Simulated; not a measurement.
## Geometry relaxation of ZrPbO3 (part 1 of 2)

System: ZrPbO3 (Pm-3m, 5 atoms in the cell).
Method: DFT PBEsol, scalar-relativistic, plane waves, PAW, no spin polarisation.

The structure derives from a Materials Project entry.

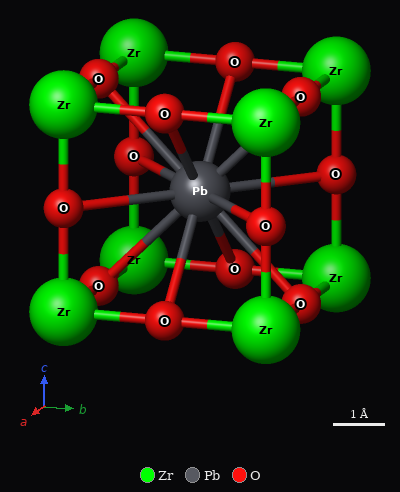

Figure 1. The starting structure (ball-and-stick view of the cell of the calculation, seen slightly off an axis). An atom can appear more than once, as a periodic image.

### Key numbers

```csv
quantity,value
outcome,converged
space group (tolerance 0.01 Å),Pm-3m (221)
electrons treated,44
free energy,−17570.8126 eV
Fermi energy,10.778 eV
gap on the k-point mesh,2.34 eV
pressure,0.00 GPa
final volume,71.02 Å³
largest force (length of the vector) at the end,under 0.001 eV/Å
final cell,"a = 4.141 Å, b = 4.141 Å, c = 4.141 Å, α = 90.00°, β = 90.00°, γ = 90.00°"
hardware,"2 threads of AMD EPYC (Zen 5), 32 GiB of memory available, shared host"
wall time,4.5 s (CPU time 8.2 s)
peak memory,0.47 GiB
```

Spin–orbit coupling is left out, which matters for Pb.

### The input
```yaml
crystal:
  lattice:
    - [4.208933, 0.0, 0.0]
    - [0.0, 4.208933, 0.0]
    - [0.0, 0.0, 4.208933]
  atoms:
    - { symbol: Zr, position: [0.0, 0.0, 0.0] }
    - { symbol: Pb, position: [0.5, 0.5, 0.5] }
    - { symbol: O, position: [0.5, 0.0, 0.0] }
    - { symbol: O, position: [0.0, 0.0, 0.5] }
    - { symbol: O, position: [0.0, 0.5, 0.0] }
basis:
  ecutwfc: 420
kpoints:
  mp_grid: { grid: [6, 6, 6] }
hamiltonian:
  xc: pbesol
scf:
  occupations: { method: gaussian, width: 0.02 }
output:
  forces: true
  stress: true
  eigenvalues: true
  write_density: true
  write_potential: true
  elf: true
  volumetric_format: npy
relax:
  adjacent_minimum: "off"
  f_tol: 0.005
  max_steps: 80
  cell: { stress_tol: 0.05 }
```

Command:
```bash
dft run input.yaml --threads 2 --pin off --max-ram 5120MiB --backend cpu --events-out ev --progress --plain --runs-dir out
```

### Output
```
Engine: dft, x86_64-unknown-linux-gnu
Pseudopotentials: kind: paw
Pseudopotential: Zr, paw, valence charge 12, recommended cutoff 420 eV (normal), Zr.paw
Pseudopotential: Pb, paw, valence charge 14, recommended cutoff 420 eV (normal), Pb.paw
Pseudopotential: O, paw, valence charge 6, recommended cutoff 420 eV (normal), O.paw
Functional definition: PBEsol
  exchange = pbesol_x
  correlation = pbesol_c
Crystal: 5 atoms, lattice volume = 74.562 Å³
Basis set: ecut = 420 eV, 1419 PW (Γ), exchange–correlation on 60×60×60 points (8 copies of the dense FFT grid, shifted against one another)
Bands: 27, of which v1, the nominal top of the filled ones, is band 22 counted from 1 (21 counted from 0)
Symmetry: 48 space group operations
Space group: Pm-3m (ITA 221), of the structure as read, at distance tolerance 4.2e-5 Å
k-points: 20 of 216
Non-local potential: Zr, projectors of the file, l = 0: 3, l = 1: 2, l = 2: 2, l = 3: 2
Non-local potential: Pb, projectors of the file, l = 0: 2, l = 1: 2, l = 2: 2, l = 3: 2
Non-local potential: O, projectors of the file, l = 0: 2, l = 1: 2, l = 2: 1
PAW form: soft (Blöchl's): semilocal exchange-correlation on the pseudo side does not see the compensation charge
PAW frozen core: Zr, regenerated for the run's functional, and the local potential with it (the file was generated under x = pbe(κ = 0.804, μ = 0.2195149727645171), c = pbe(β = 0.06672455060314922))
PAW frozen core: Pb, regenerated for the run's functional, and the local potential with it (the file was generated under x = pbe(κ = 0.804, μ = 0.2195149727645171), c = pbe(β = 0.06672455060314922))
PAW frozen core: O, regenerated for the run's functional, and the local potential with it (the file was generated under x = pbe(κ = 0.804, μ = 0.2195149727645171), c = pbe(β = 0.06672455060314922))
PAW one-centre angular grid: Zr, 590 points (default); XC on 64 Gauss nodes
PAW one-centre angular grid: Pb, 590 points (default); XC on 64 Gauss nodes
PAW one-centre angular grid: O, 110 points (default); XC on 64 Gauss nodes
Initial density: superposition of atomic densities (neutral atoms: chi_scale 0, normalization atom), corrected by the library's trained network
Initial wavefunctions: pseudopotential atomic-orbital guess
Functional: x = pbesol(κ = 0.804, μ = 0.12345679012345678), c = pbesol(β = 0.046)
SCF iter   1: F=—  HF=-17570.768611 eV  |F-HF|=—  |Δ(HF+E_count)|=         —  Δρ=1.67e-2  dr2=1.87e-1  ethr=1.77e-3  ⟨swp⟩=6.6  Hψ=2542  notcnv=0
preconditioner: auto → Resta (q_TF=auto, 2.499 Å⁻¹)  ε∞=4.3  [insulator: Δε(μ)=1.988 eV  Ē_g=15.410 eV  σ=0.020 eV  W_gap=1.00  n_scr=18 (ndim 8)  ℏωp=27.9 eV  f_vac=0.000  D(μ)=0.00/eV (n_scr^D=0)  ε∞_Penn≈4.3]
SCF iter   2: F=—  HF=-17570.729515 eV  |F-HF|=—  |Δ(HF+E_count)|=   3.91e-2  Δρ=4.06e-3  dr2=1.38e-2  ethr=4.24e-4  ⟨swp⟩=2.5  Hψ=913  notcnv=0  defer=16
SCF iter   3: F=—  HF=-17570.726794 eV  |F-HF|=—  |Δ(HF+E_count)|=   2.72e-3  Δρ=9.80e-4  dr2=4.71e-4  ethr=3.13e-5  ⟨swp⟩=2.0  Hψ=777  notcnv=0  defer=20
SCF iter   4: F=—  HF=-17570.726737 eV  |F-HF|=—  |Δ(HF+E_count)|=   5.63e-5  Δρ=7.21e-5  dr2=2.18e-6  ethr=1.07e-6  ⟨swp⟩=2.4  Hψ=786  notcnv=0  defer=20
SCF iter   5: F=—  HF=-17570.726758 eV  |F-HF|=—  |Δ(HF+E_count)|=   2.06e-5  Δρ=1.79e-5  dr2=1.89e-7  ethr=4.96e-9  ⟨swp⟩=2.0  Hψ=952  notcnv=0  defer=20
SCF iter   6: F=-17570.726758 eV  HF=-17570.726758 eV  |F-HF|=1.31e-9  |Δ(HF+E_count)|=   6.07e-8  Δρ=2.91e-6  dr2=5.40e-9  ethr=2.27e-10  ⟨swp⟩=12.4  Hψ=3588  notcnv=0
SCF 1 converged in 6 iterations: F = -17570.726758 eV  dr2 = 5.40e-9
  greatest PAW one-centre occupation: 0.996 electrons in one spin orbital (limit 2), on the Zr atom at site 0 (counted from 0), in its partial waves of l = 0
relax step   1: F+E_penalty+E_count = -17570.72675789 eV  Δ(F+E_penalty+E_count) = +0.000e0 eV  max|allowed force component| = 1.017e-28 eV/Å  Δτ_max = 0.0000 Å  P = -7.408 GPa  Ω = 74.562 Å³  (6 SCF iters, dr2 threshold 1.00e-7 eV, accepted)
Crystal: 5 atoms, lattice volume = 69.390 Å³
Basis set: ecut = 420 eV, 1357 PW (Γ), exchange–correlation on 60×60×60 points (8 copies of the dense FFT grid, shifted against one another)
Initial density: handed on by an earlier stage of this run
Initial wavefunctions: those handed on with the density
iter 1 solved again at ethr=1.52e-4 eV; its pass at ethr=3.10e-3 eV (dr2=6.67e-2 eV) is discarded
SCF iter   1: F=—  HF=-17570.826771 eV  |F-HF|=—  |Δ(HF+E_count)|=         —  Δρ=9.18e-3  dr2=6.65e-2  ethr=1.52e-4  ⟨swp⟩=1.4  Hψ=3403  notcnv=0
preconditioner: auto → Resta (q_TF=auto, 2.529 Å⁻¹)  ε∞=4.3  [insulator: Δε(μ)=2.489 eV  Ē_g=15.820 eV  σ=0.020 eV  W_gap=1.00  n_scr=18 (ndim 8)  ℏωp=28.9 eV  f_vac=0.000  D(μ)=0.00/eV (n_scr^D=0)  ε∞_Penn≈4.3]
SCF iter   2: F=—  HF=-17570.809875 eV  |F-HF|=—  |Δ(HF+E_count)|=   1.69e-2  Δρ=3.83e-3  dr2=1.64e-2  ethr=1.51e-4  ⟨swp⟩=2.6  Hψ=879  notcnv=0
SCF iter   3: F=—  HF=-17570.804296 eV  |F-HF|=—  |Δ(HF+E_count)|=   5.58e-3  Δρ=8.05e-4  dr2=8.81e-4  ethr=3.73e-5  ⟨swp⟩=3.2  Hψ=937  notcnv=0
SCF iter   4: F=—  HF=-17570.804071 eV  |F-HF|=—  |Δ(HF+E_count)|=   2.25e-4  Δρ=1.66e-4  dr2=2.44e-5  ethr=2.00e-6  ⟨swp⟩=2.5  Hψ=921  notcnv=0  defer=1
SCF iter   5: F=—  HF=-17570.804068 eV  |F-HF|=—  |Δ(HF+E_count)|=   2.73e-6  Δρ=3.58e-5  dr2=8.30e-7  ethr=5.56e-8  ⟨swp⟩=2.3  Hψ=955  notcnv=0  defer=1
SCF iter   6: F=-17570.804068 eV  HF=-17570.804068 eV  |F-HF|=7.13e-9  |Δ(HF+E_count)|=   3.01e-7  Δρ=5.38e-6  dr2=1.40e-8  ethr=1.14e-9  ⟨swp⟩=12.1  Hψ=3983  notcnv=0
SCF 2 converged in 6 iterations: F = -17570.804068 eV  dr2 = 1.40e-8
relax step   2: F+E_penalty+E_count = -17570.80406837 eV  Δ(F+E_penalty+E_count) = -7.731e-2 eV  max|allowed force component| = 6.264e-29 eV/Å  Δτ_max = 0.0000 Å  P = +4.469 GPa  Ω = 69.390 Å³  energy of the carried Pulay correction = +1.807e-2 eV  (6 SCF iters, dr2 threshold 5.00e-7 eV, accepted)
Crystal: 5 atoms, lattice volume = 71.250 Å³
iter 1 solved again at ethr=2.45e-5 eV; its pass at ethr=3.10e-3 eV (dr2=1.08e-2 eV) is discarded
SCF iter   1: F=—  HF=-17570.824398 eV  |F-HF|=—  |Δ(HF+E_count)|=         —  Δρ=3.60e-3  dr2=1.06e-2  ethr=2.45e-5  ⟨swp⟩=1.3  Hψ=3368  notcnv=0
preconditioner: auto → Resta (q_TF=auto, 2.518 Å⁻¹)  ε∞=4.3  [insulator: Δε(μ)=2.263 eV  Ē_g=15.679 eV  σ=0.020 eV  W_gap=1.00  n_scr=18 (ndim 8)  ℏωp=28.5 eV  f_vac=0.000  D(μ)=0.00/eV (n_scr^D=0)  ε∞_Penn≈4.3]
SCF iter   2: F=—  HF=-17570.821789 eV  |F-HF|=—  |Δ(HF+E_count)|=   2.61e-3  Δρ=1.49e-3  dr2=2.59e-3  ethr=2.42e-5  ⟨swp⟩=2.6  Hψ=851  notcnv=0
SCF iter   3: F=—  HF=-17570.820931 eV  |F-HF|=—  |Δ(HF+E_count)|=   8.58e-4  Δρ=3.22e-4  dr2=1.46e-4  ethr=5.90e-6  ⟨swp⟩=2.2  Hψ=865  notcnv=0
SCF iter   4: F=—  HF=-17570.820904 eV  |F-HF|=—  |Δ(HF+E_count)|=   2.76e-5  Δρ=6.91e-5  dr2=4.47e-6  ethr=3.32e-7  ⟨swp⟩=2.3  Hψ=774  notcnv=0
iter 5 did not close the SCF: its close was put off for the readings that it lacked (scf_convergence_deferred on its scf_iter line)
SCF iter   5: F=-17570.820903 eV  HF=-17570.820903 eV  |F-HF|=2.23e-8  |Δ(HF+E_count)|=   1.34e-7  Δρ=1.47e-5  dr2=1.48e-7  ethr=1.02e-8  ⟨swp⟩=2.5  Hψ=912  notcnv=0
SCF iter   6: F=-17570.820903 eV  HF=-17570.820903 eV  |F-HF|=4.07e-10  |Δ(HF+E_count)|=   4.43e-8  Δρ=2.66e-6  dr2=4.31e-9  ethr=3.35e-10  ⟨swp⟩=6.8  Hψ=3640  notcnv=0
SCF 3 converged in 6 iterations: F = -17570.820903 eV  dr2 = 4.31e-9
relax step   3: F+E_penalty+E_count = -17570.82090349 eV  Δ(F+E_penalty+E_count) = -1.684e-2 eV  max|allowed force component| = 8.099e-29 eV/Å  Δτ_max = 0.0000 Å  P = -0.316 GPa  Ω = 71.250 Å³  energy of the carried Pulay correction = +1.143e-2 eV  (6 SCF iters, dr2 threshold 5.00e-7 eV, accepted)
Crystal: 5 atoms, lattice volume = 71.124 Å³
iter 1 solved again at ethr=1.12e-7 eV; its pass at ethr=3.10e-3 eV (dr2=4.95e-5 eV) is discarded
SCF iter   1: F=—  HF=-17570.821485 eV  |F-HF|=—  |Δ(HF+E_count)|=         —  Δρ=2.32e-4  dr2=4.44e-5  ethr=1.12e-7  ⟨swp⟩=2.6  Hψ=3123  notcnv=0
preconditioner: auto → Resta (q_TF=auto, 2.518 Å⁻¹)  ε∞=4.3  [insulator: Δε(μ)=2.336 eV  Ē_g=15.692 eV  σ=0.020 eV  W_gap=1.00  n_scr=18 (ndim 8)  ℏωp=28.5 eV  f_vac=0.000  D(μ)=0.00/eV (n_scr^D=0)  ε∞_Penn≈4.3]
SCF iter   2: F=—  HF=-17570.821480 eV  |F-HF|=—  |Δ(HF+E_count)|=   4.40e-6  Δρ=9.73e-5  dr2=1.10e-5  ethr=1.01e-7  ⟨swp⟩=2.4  Hψ=883  notcnv=0
SCF iter   3: F=—  HF=-17570.821477 eV  |F-HF|=—  |Δ(HF+E_count)|=   3.64e-6  Δρ=2.04e-5  dr2=5.81e-7  ethr=2.49e-8  ⟨swp⟩=2.4  Hψ=860  notcnv=0
iter 4 did not close the SCF: its close was put off for the readings that it lacked (scf_convergence_deferred on its scf_iter line)
SCF iter   4: F=-17570.821477 eV  HF=-17570.821477 eV  |F-HF|=4.44e-9  |Δ(HF+E_count)|=   1.45e-7  Δρ=4.39e-6  dr2=1.81e-8  ethr=1.32e-9  ⟨swp⟩=2.1  Hψ=702  notcnv=0
iter 5 did not close the SCF: its close was put off for the readings that it lacked (scf_convergence_deferred on its scf_iter line)
SCF iter   5: F=-17570.821477 eV  HF=-17570.821477 eV  |F-HF|=8.00e-11  |Δ(HF+E_count)|=  6.73e-10  Δρ=9.20e-7  dr2=6.05e-10  ethr=4.12e-11  ⟨swp⟩=2.3  Hψ=848  notcnv=0
SCF iter   6: F=-17570.821477 eV  HF=-17570.821477 eV  |F-HF|=3.64e-12  |Δ(HF+E_count)|=  1.82e-10  Δρ=1.54e-7  dr2=1.21e-11  ethr=1.38e-12  ⟨swp⟩=4.8  Hψ=2740  notcnv=0
SCF 4 converged in 6 iterations: F = -17570.821477 eV  dr2 = 1.21e-11
relax step   4: F+E_penalty+E_count = -17570.82147652 eV  Δ(F+E_penalty+E_count) = -5.730e-4 eV  max|allowed force component| = 6.768e-29 eV/Å  Δτ_max = 0.0000 Å  P = -0.012 GPa  Ω = 71.124 Å³  energy of the carried Pulay correction = +1.187e-2 eV  (6 SCF iters, dr2 threshold 2.49e-7 eV, accepted)
Initial wavefunctions: pseudopotential atomic-orbital guess (no wavefunctions were taken with the density)
iter 1 solved again at ethr=5.38e-8 eV; its pass at ethr=3.10e-3 eV (dr2=2.37e-5 eV) is discarded
SCF iter   1: F=—  HF=-17570.812529 eV  |F-HF|=—  |Δ(HF+E_count)|=         —  Δρ=3.16e-4  dr2=1.06e-5  ethr=5.38e-8  ⟨swp⟩=3.1  Hψ=4199  notcnv=0
preconditioner: auto → Resta (q_TF=auto, 2.518 Å⁻¹)  ε∞=4.3  [insulator: Δε(μ)=2.331 eV  Ē_g=15.692 eV  σ=0.020 eV  W_gap=1.00  n_scr=18 (ndim 8)  ℏωp=28.5 eV  f_vac=0.000  D(μ)=0.00/eV (n_scr^D=0)  ε∞_Penn≈4.3]
SCF iter   2: F=—  HF=-17570.812537 eV  |F-HF|=—  |Δ(HF+E_count)|=   8.01e-6  Δρ=1.50e-4  dr2=1.98e-6  ethr=2.40e-8  ⟨swp⟩=2.1  Hψ=798  notcnv=0
SCF iter   3: F=—  HF=-17570.812538 eV  |F-HF|=—  |Δ(HF+E_count)|=   1.73e-6  Δρ=2.77e-5  dr2=7.47e-8  ethr=4.50e-9  ⟨swp⟩=2.0  Hψ=737  notcnv=0
SCF iter   4: F=—  HF=-17570.812539 eV  |F-HF|=—  |Δ(HF+E_count)|=   1.35e-7  Δρ=1.31e-6  dr2=3.74e-10  ethr=1.70e-10  ⟨swp⟩=2.0  Hψ=770  notcnv=0
iter 5 did not close the SCF: its close was put off for the readings that it lacked (scf_convergence_deferred on its scf_iter line)
SCF iter   5: F=-17570.812539 eV  HF=-17570.812539 eV  |F-HF|=7.28e-12  |Δ(HF+E_count)|=  2.66e-10  Δρ=2.02e-7  dr2=2.35e-11  ethr=1.00e-12  ⟨swp⟩=2.1  Hψ=961  notcnv=0
SCF iter   6: F=-17570.812539 eV  HF=-17570.812539 eV  |F-HF|=3.64e-12  |Δ(HF+E_count)|=  3.64e-12  Δρ=3.61e-8  dr2=5.66e-13  ethr=1.00e-12  ⟨swp⟩=4.3  Hψ=2409  notcnv=0
SCF 5 converged in 6 iterations: F = -17570.812539 eV  dr2 = 5.66e-13
relax step   5: F+E_penalty+E_count = -17570.81253856 eV  Δ(F+E_penalty+E_count) = +8.938e-3 eV  max|allowed force component| = 7.002e-29 eV/Å  Δτ_max = 0.0000 Å  P = -0.241 GPa  Ω = 71.124 Å³  stress off target by 2.41e-1 GPa  SCF on the basis re-selected at this cell (its energy is not comparable with the rows above)  (6 SCF iters)
basis re-selected at this cell: Δ(F+E_penalty+E_count) = +8.938e-3 eV, ΔP = -0.229 GPa vs the last step (what re-selecting the basis moved, of the pressure what is left beyond the Pulay correction that the steps carried, after the strain that the cell walked since its last selection, with what the two solves' SCF thresholds leave and, on support functions, any second-order correction that the steps lacked; it is no measure of the basis error at this ecutwfc). This SCF's stress stands 2.41e-1 GPa from its target on what of the cell is left free (relax.cell.stress_tol is 5.00e-2 GPa) and its largest allowed force component is 7.00e-29 eV/Å (relax.f_tol is 5.00e-3 eV/Å): not within both, so this SCF does not close the relaxation
Crystal: 5 atoms, lattice volume = 71.024 Å³
iter 1 solved again at ethr=7.08e-8 eV; its pass at ethr=3.10e-3 eV (dr2=3.12e-5 eV) is discarded
SCF iter   1: F=—  HF=-17570.812971 eV  |F-HF|=—  |Δ(HF+E_count)|=         —  Δρ=1.86e-4  dr2=2.82e-5  ethr=7.08e-8  ⟨swp⟩=2.6  Hψ=3124  notcnv=0
preconditioner: auto → Resta (q_TF=auto, 2.519 Å⁻¹)  ε∞=4.3  [insulator: Δε(μ)=2.339 eV  Ē_g=15.699 eV  σ=0.020 eV  W_gap=1.00  n_scr=18 (ndim 8)  ℏωp=28.6 eV  f_vac=0.000  D(μ)=0.00/eV (n_scr^D=0)  ε∞_Penn≈4.3]
SCF iter   2: F=—  HF=-17570.812964 eV  |F-HF|=—  |Δ(HF+E_count)|=   6.42e-6  Δρ=7.73e-5  dr2=6.89e-6  ethr=6.41e-8  ⟨swp⟩=2.6  Hψ=890  notcnv=0
SCF iter   3: F=—  HF=-17570.812962 eV  |F-HF|=—  |Δ(HF+E_count)|=   2.30e-6  Δρ=1.64e-5  dr2=3.85e-7  ethr=1.57e-8  ⟨swp⟩=2.2  Hψ=798  notcnv=0
iter 4 did not close the SCF: its close was put off for the readings that it lacked (scf_convergence_deferred on its scf_iter line)
SCF iter   4: F=-17570.812962 eV  HF=-17570.812962 eV  |F-HF|=2.59e-9  |Δ(HF+E_count)|=   1.03e-7  Δρ=3.43e-6  dr2=1.12e-8  ethr=8.74e-10  ⟨swp⟩=2.0  Hψ=704  notcnv=0
iter 5 did not close the SCF: its close was put off for the readings that it lacked (scf_convergence_deferred on its scf_iter line)
SCF iter   5: F=-17570.812962 eV  HF=-17570.812962 eV  |F-HF|=8.37e-11  |Δ(HF+E_count)|=  5.02e-10  Δρ=7.17e-7  dr2=3.56e-10  ethr=2.55e-11  ⟨swp⟩=2.4  Hψ=905  notcnv=0
SCF iter   6: F=-17570.812962 eV  HF=-17570.812962 eV  |F-HF|=3.64e-12  |Δ(HF+E_count)|=  1.31e-10  Δρ=1.18e-7  dr2=7.92e-12  ethr=1.00e-12  ⟨swp⟩=4.7  Hψ=2687  notcnv=0
SCF 6 converged in 6 iterations: F = -17570.812962 eV  dr2 = 7.92e-12
relax step   6: F+E_penalty+E_count = -17570.81296175 eV  Δ(F+E_penalty+E_count) = -4.232e-4 eV  max|allowed force component| = 4.071e-29 eV/Å  Δτ_max = 0.0000 Å  P = +0.000 GPa  Ω = 71.024 Å³  energy of the carried Pulay correction = +3.482e-4 eV  (6 SCF iters, dr2 threshold 1.45e-7 eV, accepted)
iter 1 solved again at ethr=1.46e-8 eV; its pass at ethr=3.10e-3 eV (dr2=6.41e-6 eV) is discarded
```
